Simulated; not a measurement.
```
CELL_PARAMETERS angstrom
3.53600 0.00000 0.00000
-1.76800 3.06227 0.00000
0.00000 0.00000 6.00400
ATOMIC_POSITIONS crystal
Ti 0.00000 0.00000 0.00000
Se 0.33333 0.66667 0.25520
Se 0.66667 0.33333 0.74480
```

Space group P-3m1.

Theory: DFT PBE, scalar-relativistic, plane waves, PAW.

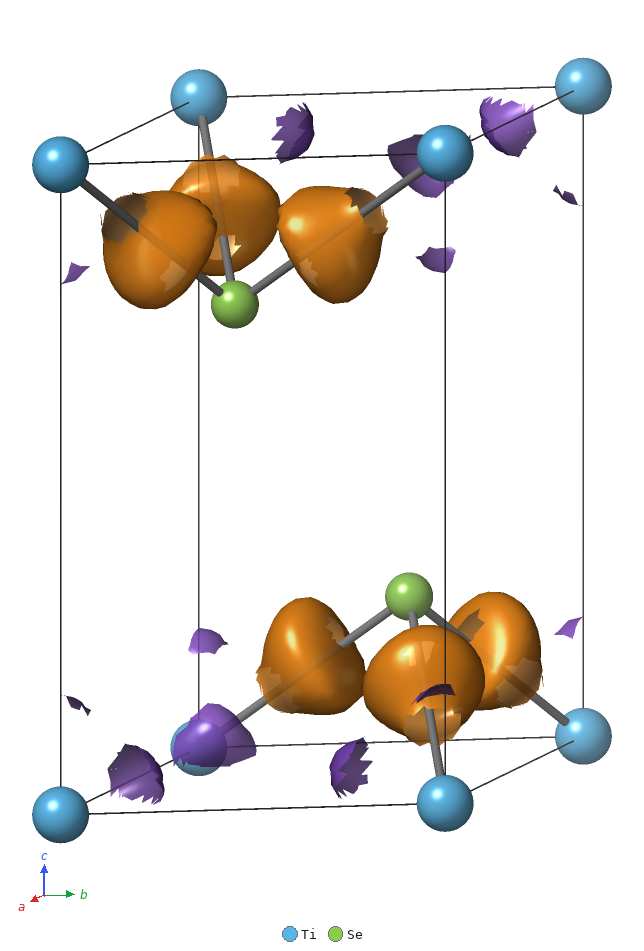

TiSe2. Density of the crystal less the sum of free-atom densities: orange surfaces at +0.05 and purple ones at −0.05 e/Å³, in the conventional cell seen slightly off an axis (the regions close to the nuclei are left out). Cores are masked to 1.0 Å (Ti) and 0.8 Å (Se).

In a PAW calculation such maps are meaningful between the atoms, not at the nuclei.

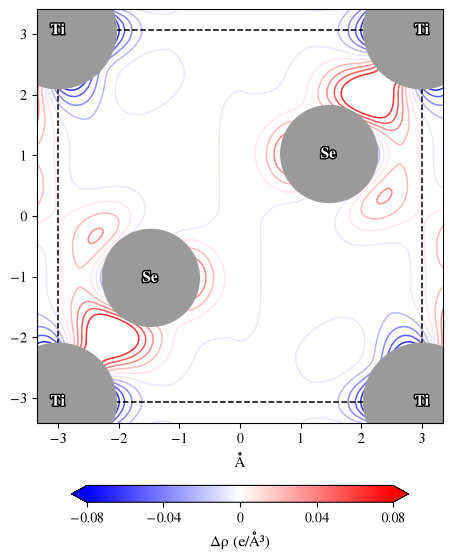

Also shown: a map on the (110) plane of the conventional cell, with grey discs over the atomic cores.

Q: Where does charge go when the atoms form this crystal?

A: Se–Ti (2.55 Å): Δρ is +0.1 e/Å³ at the midpoint.
Ti–Ti (3.54 Å): Δρ is +0.006 e/Å³ at the midpoint (this contact isn't in the plane drawn).
Over the whole cell, outside the masked cores, the largest gain, 0.1 e/Å³, lies 1.1 Å from a selenium nucleus and 1.4 Å from a titanium one, and the largest loss lies at the edge of the masked core of Ti.
In all about 0.20 e an atom is rearranged against the free atoms.
Bader charges: Ti +1.58 and Se −0.79 e.

Q: Does the calculation give a gap?

A: It is a metal at this level of theory.

Cost of the run: 22 s on 1 thread of Intel(R) Xeon(R) 6975P-C (Granite Rapids), with other jobs on the host, peak memory 0.45 GiB.
